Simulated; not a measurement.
**Two runs on CrBrO**

System: CrBrO (6 atoms in the cell).
Method of the first run: DFT PBE+U, scalar-relativistic, plane waves, PAW, Ueff = 3.7 eV on Cr d, spin-polarised.

The structure derives from an entry of the Crystallography Open Database. Text and figures count atoms from 1; the logs count them from 0 in places.

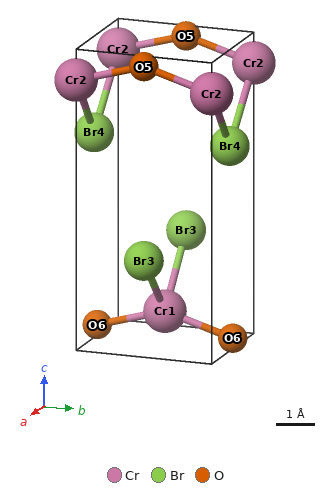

Fig. 1: The input geometry (ball-and-stick view of the cell of the calculation, seen slightly off an axis; atoms are numbered from 1 in the order of the input). Near neighbours in the crystal (not all of them lie inside the picture): Cr has 2 Br at 2.43 to 2.51 Å and 4 O at 1.98 to 2.01 Å; Br has 2 Cr at 2.43 to 2.51 Å; O has 4 Cr at 1.98 to 2.01 Å.

### Input, the first run
```yaml
crystal:
  lattice:
    - [3.232, 0.0, 0.0]
    - [0.0, 3.863, 0.0]
    - [0.0, 0.0, 8.36]
  atoms:
    - { symbol: Cr, position: [0.5, 0.5, 0.102], spin: 2.5 }
    - { symbol: Cr, position: [0.0, 0.0, 0.898], spin: 2.5 }
    - { symbol: Br, position: [0.0, 0.5, 0.32], spin: -0.04 }
    - { symbol: Br, position: [0.5186896841, -0.0166089554, 0.6743454158], spin: -0.04 }
    - { symbol: O, position: [0.0, 0.5, 0.965], spin: -0.06 }
    - { symbol: O, position: [0.5, 0.0, 0.035], spin: -0.06 }
magnetization:
  spin_polarized: true
basis:
  ecutwfc: 500
  fft_grid_basis: typed
kpoints:
  mp_grid: { grid: [8, 8, 4] }
hamiltonian:
  xc: pbe
  hubbard: { sites: [{ species: Cr, l: d, u_eff: 3.7 }] }
scf:
  occupations: { method: gaussian, width: 0.05 }
output:
  forces: true
  stress: true
  eigenvalues: true
  bader: true
  write_density: true
  volumetric_format: npy
  populations: true
```

Launched with:
```bash
dft run input.yaml --threads 2 --pin off --max-ram 4096MiB --backend cpu --events-out ev --progress --plain --runs-dir out
```

Hardware: 2 threads of AMD EPYC (Zen 5), 16 GiB of memory available, shared host.

### Output, shortened to warnings, some set-up lines, iterations and results (the first run)
```
Basis set: ecut = 500 eV, 2627 PW (Γ), exchange–correlation on 48×60×128 points (8 copies of the dense FFT grid, shifted against one another)
Symmetry: 1 space group operations
k-points: 132 of 256 (time reversal used)
Initial density: superposition of atomic densities (chi_scale 0.1, normalization cell, long waves kept (reshape's long-wave potential 0.02 eV rms))
[...]
SCF iter   1: F=—  HF=-13452.847910 eV  |F-HF|=—  |Δ(HF+E_count)|=         —  Δρ=3.64e-2 (↑3.64e-2 ↓3.39e-2)  dr2=1.31e0  dr2_m=8.81e-1  M=6.000 μB ∫|m|=6.845 μB  β_m=1.00  …
SCF iter   2: F=—  HF=-13454.147448 eV  |F-HF|=—  |Δ(HF+E_count)|=    1.30e0  Δρ=1.69e-2 (↑1.69e-2 ↓1.37e-2)  dr2=8.38e-1  dr2_m=1.57e-2  M=6.000 μB ∫|m|=7.013 μB  β_m=1.00  …
SCF iter   3: F=—  HF=-13454.920394 eV  |F-HF|=—  |Δ(HF+E_count)|=   7.73e-1  Δρ=1.38e-2 (↑1.38e-2 ↓8.25e-3)  dr2=4.86e-1  dr2_m=1.12e-2  M=6.000 μB ∫|m|=7.122 μB  β_m=1.00  …
SCF iter   4: F=—  HF=-13455.223364 eV  |F-HF|=—  |Δ(HF+E_count)|=   3.03e-1  Δρ=4.78e-3 (↑3.29e-3 ↓4.78e-3)  dr2=7.05e-2  dr2_m=1.64e-3  M=6.000 μB ∫|m|=7.015 μB  β_m=0.30  …
SCF iter   5: F=—  HF=-13455.448068 eV  |F-HF|=—  |Δ(HF+E_count)|=   2.25e-1  Δρ=3.89e-3 (↑3.89e-3 ↓2.36e-3)  dr2=1.82e-2  dr2_m=5.54e-3  M=6.000 μB ∫|m|=6.930 μB  β_m=0.30  …
[... 14 lines ...]
SCF iter  20: F=—  HF=-13455.750834 eV  |F-HF|=—  |Δ(HF+E_count)|=   1.51e-6  Δρ=2.60e-5 (↑2.60e-5 ↓1.72e-5)  dr2=1.62e-6  dr2_m=4.83e-8  M=6.000 μB ∫|m|=6.586 μB  β_m=0.78  …
SCF iter  21: F=-13455.750833 eV  HF=-13455.750833 eV  |F-HF|=3.09e-8  |Δ(HF+E_count)|=   3.45e-7  Δρ=3.71e-6 (↑3.71e-6 ↓3.32e-6)  dr2=3.83e-8  dr2_m=1.98e-9  M=6.000 μB …
SCF iter  22: F=-13455.750833 eV  HF=-13455.750833 eV  |F-HF|=2.07e-10  |Δ(HF+E_count)|=   2.26e-9  Δρ=7.74e-7 (↑7.74e-7 ↓4.45e-7)  dr2=8.23e-10  dr2_m=1.94e-10  M=6.000 μB …
SCF iter  23: F=-13455.750833 eV  HF=-13455.750833 eV  |F-HF|=9.06e-9  |Δ(HF+E_count)|=   2.50e-9  Δρ=1.48e-6 (↑1.48e-6 ↓8.39e-7)  dr2=9.65e-9  dr2_m=1.59e-10  M=6.000 μB …
SCF 1 converged in 23 iterations: F = -13455.750833 eV  dr2 = 9.65e-9
SCF converged after 23 iterations
an eigenvalue changed by more than its tolerance at an iteration that met the thresholds in force, so the SCF went on 2 times, its first undamped step at iteration 22: the last check found none over its tolerance
Magnetization: 6.0000 μB (30.0000 up, 24.0000 down)
Absolute magnetization: 6.5826 μB (∫|ρ↑−ρ↓|, with the PAW one-centre terms)
Spin contamination: 0.1039 ħ² per cell (⟨S²⟩ above its minimum at these occupations)
Per-site moments (μB) at R_I (Å): [(2.496954576188303, 0.817043062255748), (2.505415478104199, 0.817043062255748), (-0.043254825723554255, 1.0047478308157725), (-0.047847311488539664, 1.003652929395215), (-0.05642485152268947, 0.817043062255748), (-0.05867860063589094, 0.817043062255748)]
Free energy (F): -13455.750833 eV
Harris-Foulkes:  -13455.750833 eV  (|F-HF|=9.06e-9)
Internal energy: -13455.750833 eV  (E = F + TS)
E sigma→0 (E₀):  -13455.750833 eV
Fermi energy:    7.447319 eV
--- Per-component energies (eV) ---
  E_band       = -666.989486
  E_kinetic    = 1299.860012
  E_local      = -8711.646061  (includes V_loc(G=0)·N_el)
  E_nonlocal   = 400.131385
  E_hartree    = 3837.961862
  E_xc         = -954.045973
  E_vxc        = -749.149710  (∫ρ·V_xc dr)
  E_hubbard    = 3.994899  (on-site DFT+U / exact-exchange correction)
  E_vhub       = -8.308262  (the Hubbard potential's part of the band-sum identity)
  E_paw        = -7201.810232  (= ΣΔE_a)
  E_vpaw       = -573.794165  (= ΣTr[D̂ρ^β])
  E_aug_tail   = 0.002473  (compensation charges beyond the density's cutoff)
  E_ewald      = -2130.199199
  E_smearing   = -0.000000  (= −TS)
  E_closure    = 0.000000  (closes the sum)
  Σ components = -13455.750833   (vs F -13455.750833, Δ=0.00e0)
--- Forces (eV/Å), atoms counted from 1 ---
  atom   1  Cr     0.00945969     0.00062657    -0.06848057
  atom   2  Cr     0.25378446    -0.08178245    -0.29217251
  atom   3  Br     0.00823156    -0.00777369     0.74921032
  atom   4  Br    -0.32873522     0.05165078    -0.30106161
  atom   5  O      0.01348808     0.00009003    -1.41421268
  atom   6  O      0.04377220     0.03718767     1.32673011
  max |Σ_I F_I| component: 1.31e-5 eV/Å
--- Stress (GPa, compression-positive) ---
       11.041509       0.025961       1.017149
        0.025961       4.377991      -0.030489
        1.017141      -0.030493       7.577642
  P = ⅓ Tr σ = 7.6657 GPa (76.657 kbar)
Occupation matrices written to [file]
--- Löwdin populations: 6 sites ---
  site symbol       q [e]    m [muB]
     0     Cr     12.8613     3.0437
     1     Cr     12.8498     3.0551
     2     Br      7.2034    -0.0465
     3     Br      7.2205    -0.0539
     4      O      6.7866    -0.0456
     5      O      6.7853    -0.0485
[...]
```

For the second run the input was changed thus:
```diff
-    - { symbol: Cr, position: [0.5, 0.5, 0.102], spin: 2.5 }
-    - { symbol: Cr, position: [0.0, 0.0, 0.898], spin: 2.5 }
-    - { symbol: Br, position: [0.0, 0.5, 0.32], spin: -0.04 }
-    - { symbol: Br, position: [0.5186896841, -0.0166089554, 0.6743454158], spin: -0.04 }
-    - { symbol: O, position: [0.0, 0.5, 0.965], spin: -0.06 }
-    - { symbol: O, position: [0.5, 0.0, 0.035], spin: -0.06 }
+    - { symbol: Cr, position: [0.5, 0.5, 0.102], spin: 3.0 }
+    - { symbol: Cr, position: [0.0, 0.0, 0.898], spin: 3.0 }
+    - { symbol: Br, position: [0.0, 0.5, 0.32] }
+    - { symbol: Br, position: [0.5, 0.0, 0.68] }
+    - { symbol: O, position: [0.0, 0.5, 0.965] }
+    - { symbol: O, position: [0.5, 0.0, 0.035] }
+  elf: true
```

How does the second run compare with the first run?

With the same functional and potentials, the second run lies 2.1 meV per atom higher. The pressure goes from 7.67 to 8.35 GPa. The SCF takes 22 iterations against 23. The irreducible k-points go from 132 to 75. On the same kind of shared host the second run took about 0.52 times as long.

### Output, shortened to warnings, some set-up lines, iterations and results (the second run)
```
Basis set: ecut = 500 eV, 2627 PW (Γ), exchange–correlation on 48×60×128 points (8 copies of the dense FFT grid, shifted against one another)
Symmetry: 8 space group operations
k-points: 75 of 256
Initial density: superposition of atomic densities (chi_scale 0.1, normalization cell, long waves kept (reshape's long-wave potential 0.02 eV rms))
[...]
SCF iter   1: F=—  HF=-13453.141082 eV  |F-HF|=—  |Δ(HF+E_count)|=         —  Δρ=3.01e-2 (↑3.01e-2 ↓2.58e-2)  dr2=1.40e0  dr2_m=4.64e-1  M=6.000 μB ∫|m|=7.148 μB  β_m=1.00  …
SCF iter   2: F=—  HF=-13454.487391 eV  |F-HF|=—  |Δ(HF+E_count)|=    1.35e0  Δρ=1.72e-2 (↑1.72e-2 ↓1.31e-2)  dr2=8.65e-1  dr2_m=1.74e-2  M=6.000 μB ∫|m|=7.230 μB  β_m=0.30  …
SCF iter   3: F=—  HF=-13455.031943 eV  |F-HF|=—  |Δ(HF+E_count)|=   5.45e-1  Δρ=8.93e-3 (↑8.93e-3 ↓6.59e-3)  dr2=2.53e-1  dr2_m=8.46e-3  M=6.000 μB ∫|m|=7.229 μB  β_m=1.00  …
SCF iter   4: F=—  HF=-13455.283090 eV  |F-HF|=—  |Δ(HF+E_count)|=   2.51e-1  Δρ=3.90e-3 (↑3.15e-3 ↓3.90e-3)  dr2=4.92e-2  dr2_m=3.32e-3  M=6.000 μB ∫|m|=7.120 μB  β_m=0.30  …
SCF iter   5: F=—  HF=-13455.460925 eV  |F-HF|=—  |Δ(HF+E_count)|=   1.78e-1  Δρ=4.31e-3 (↑4.31e-3 ↓2.57e-3)  dr2=1.84e-2  dr2_m=7.72e-3  M=6.000 μB ∫|m|=7.025 μB  β_m=0.30  …
[... 13 lines ...]
SCF iter  19: F=—  HF=-13455.737965 eV  |F-HF|=—  |Δ(HF+E_count)|=   8.97e-5  Δρ=4.59e-5 (↑4.59e-5 ↓2.12e-5)  dr2=4.87e-6  dr2_m=3.97e-7  M=6.000 μB ∫|m|=6.569 μB  β_m=0.71  …
SCF iter  20: F=—  HF=-13455.737966 eV  |F-HF|=—  |Δ(HF+E_count)|=   9.34e-7  Δρ=9.64e-6 (↑9.64e-6 ↓5.51e-6)  dr2=1.25e-7  dr2_m=2.22e-8  M=6.000 μB ∫|m|=6.569 μB  β_m=0.86  …
SCF iter  21: F=-13455.737966 eV  HF=-13455.737966 eV  |F-HF|=1.21e-9  |Δ(HF+E_count)|=   4.22e-8  Δρ=2.86e-6 (↑2.86e-6 ↓1.26e-6)  dr2=7.09e-9  dr2_m=2.10e-9  M=6.000 μB …
SCF iter  22: F=-13455.737966 eV  HF=-13455.737966 eV  |F-HF|=2.35e-10  |Δ(HF+E_count)|=   6.44e-9  Δρ=3.77e-7 (↑3.77e-7 ↓2.45e-7)  dr2=2.12e-10  dr2_m=5.00e-11  M=6.000 μB …
SCF 1 converged in 22 iterations: F = -13455.737966 eV  dr2 = 2.12e-10
SCF converged after 22 iterations
an eigenvalue changed by more than its tolerance at an iteration that met the thresholds in force, so the SCF went on 1 time: the last check found none over its tolerance
Magnetization: 6.0000 μB (30.0000 up, 24.0000 down)
Absolute magnetization: 6.5659 μB (∫|ρ↑−ρ↓|, with the PAW one-centre terms)
Spin contamination: 0.1004 ħ² per cell (⟨S²⟩ above its minimum at these occupations)
Per-site moments (μB) at R_I (Å): [(2.4968597475864915, 0.817043062255748), (2.496859747586491, 0.817043062255748), (-0.042578682771902285, 1.0047478308157725), (-0.042578682771902084, 1.0047478308157725), (-0.05629188843430214, 0.817043062255748), (-0.056291888434302, 0.817043062255748)]
Free energy (F): -13455.737966 eV
Harris-Foulkes:  -13455.737966 eV  (|F-HF|=2.35e-10)
Internal energy: -13455.737966 eV  (E = F + TS)
E sigma→0 (E₀):  -13455.737966 eV
Fermi energy:    7.481851 eV
--- Per-component energies (eV) ---
  E_band       = -666.643659
  E_kinetic    = 1300.549968
  E_local      = -8771.259459  (includes V_loc(G=0)·N_el)
  E_nonlocal   = 400.270904
  E_hartree    = 3867.741082
  E_xc         = -954.329106
  E_vxc        = -749.519293  (∫ρ·V_xc dr)
  E_hubbard    = 4.006652  (on-site DFT+U / exact-exchange correction)
  E_vhub       = -8.303984  (the Hubbard potential's part of the band-sum identity)
  E_paw        = -7201.856001  (= ΣΔE_a)
  E_vpaw       = -573.866553  (= ΣTr[D̂ρ^β])
  E_aug_tail   = 0.002474  (compensation charges beyond the density's cutoff)
  E_ewald      = -2100.864479
  E_smearing   = -0.000000  (= −TS)
  E_closure    = 0.000000  (closes the sum)
  Σ components = -13455.737966   (vs F -13455.737966, Δ=0.00e0)
--- Forces (eV/Å), atoms counted from 1 ---
  atom   1  Cr     0.00000000    -0.00000000    -0.07896463
  atom   2  Cr     0.00000000     0.00000000     0.07896463
  atom   3  Br     0.00000000     0.00000000     0.77182154
  atom   4  Br     0.00000000    -0.00000000    -0.77182154
  atom   5  O      0.00000000    -0.00000000    -1.40652290
  atom   6  O      0.00000000     0.00000000     1.40652290
  max |Σ_I F_I| component: 2.22e-16 eV/Å
--- Stress (GPa, compression-positive) ---
       11.780483       0.000000      -0.000000
        0.000000       4.346080       0.000000
       -0.000000       0.000000       8.908444
  P = ⅓ Tr σ = 8.3450 GPa (83.450 kbar)
Occupation matrices written to [file]
--- Löwdin populations: 6 sites ---
  site symbol       q [e]    m [muB]
     0     Cr     12.8609     3.0436
     1     Cr     12.8609     3.0436
     2     Br      7.2067    -0.0456
     3     Br      7.2067    -0.0456
     4      O      6.7860    -0.0455
     5      O      6.7860    -0.0455
  spilling = 0.005420 (of n_electrons = 54.000000)
[...]
```

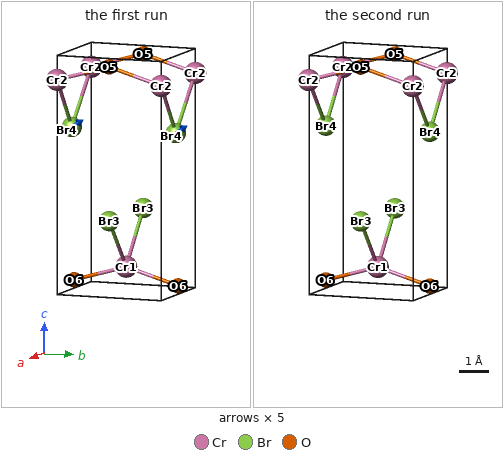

Fig. 2: The two input geometries at one scale (ball-and-stick view of the cell of the calculation, seen slightly off an axis). The blue arrows on the first give the shifts of the atoms relative to the cell, magnified 5 times. Br4 moves most: 0.10 Å. Cr and O stay in place. The cell doesn't change. Among the contacts that change: Cr2–Br4 2.512 → 2.436 Å.

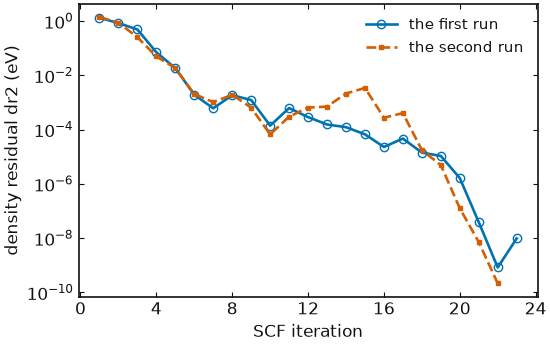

Fig. 3: Convergence of the two runs: density residual dr2 against the SCF iteration. The first run takes 23 iterations in all, and the second run takes 22.

### The two runs side by side

| quantity | the first run | the second run |
| --- | --- | --- |
| outcome | converged | converged |
| free energy per atom (eV) | −2242.6251 | −2242.6230 |
| gap on the mesh (eV) | 1.24 | 1.26 |
| net moment of the cell (μB) | 6.00 | 6.00 |
| absolute moment of the cell (μB) | 6.58 | 6.57 |
| pressure (GPa) | 7.67 | 8.35 |
| largest force (eV/Å) | 1.414 | 1.407 |
| SCF iterations | 23 | 22 |
| irreducible k-points | 132 | 75 |
| plane waves at Γ | 2627 | 2627 |
| wall time (shared host) | 56 s | 29 s |
